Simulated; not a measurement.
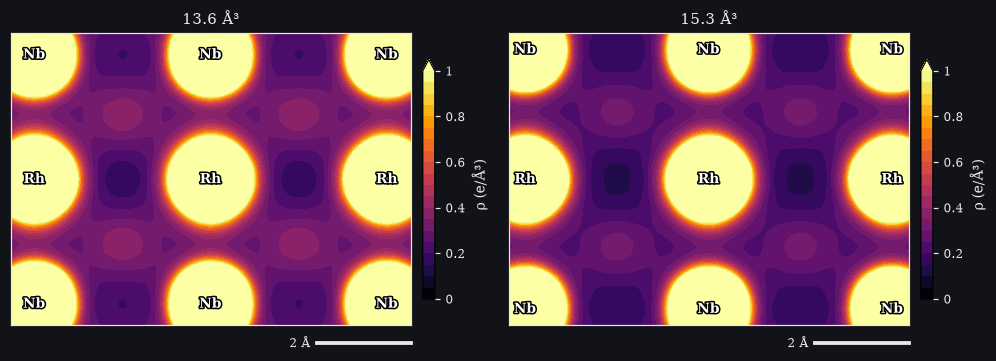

NbRh3. The valence pseudo-density of cells scaled evenly to different volumes (given per atom above each panel), on the (101) plane of each (indices in the axes of the cell below), at one length scale and on one colour scale.

Computed with an electronic-structure code, Kohn-Sham DFT of a periodic cell, PBE, built-in PAW.

The largest cell:

```
Rh Nb
1.0
     3.94080    0.00000    0.00000
     0.00000    3.94080    0.00000
     0.00000    0.00000    3.94080
Rh Nb
3 1
Cartesian
  1.9704 1.9704 0.0000
  1.9704 0.0000 1.9704
  0.0000 1.9704 1.9704
  0.0000 0.0000 0.0000
```

| volume (Å³/atom) | Nb–Rh contact in the plane (Å) | ρ at its midpoint (e/Å³) | pressure (GPa) | 
| --- | --- | --- | --- |
| 13.57 | 2.677 | 0.381 | 25.3 | 
| 14.72 | 2.751 | ? | ? | 
| 15.30 | 2.787 | 0.319 | −8.7 | 

> What values belong in the row with question marks?

Over the known rows ln ρ falls by 1.61 per Å of Nb–Rh distance (the line through the two), which gives 0.338 e/Å³ at 2.751 Å; the calculation gives 0.338 e/Å³. For the pressure, a straight line in volume between the neighbouring rows gives 2.7 GPa; the calculation gives 0.2, lower because pressure rises ever faster on compression.

Cost: 3 timed runs behind this (PBE single point; inputs of 4 atoms) took 1.2 to 1.3 s of wall time each, on 2 threads of Intel Xeon at 2.6 GHz (Ice Lake). Launch command: `dft run input.yaml --threads 2 --pin off --max-ram 5120MiB --backend cpu --events-out ev --progress --plain --runs-dir out`. The hosts were shared with other jobs. The program was a development build.
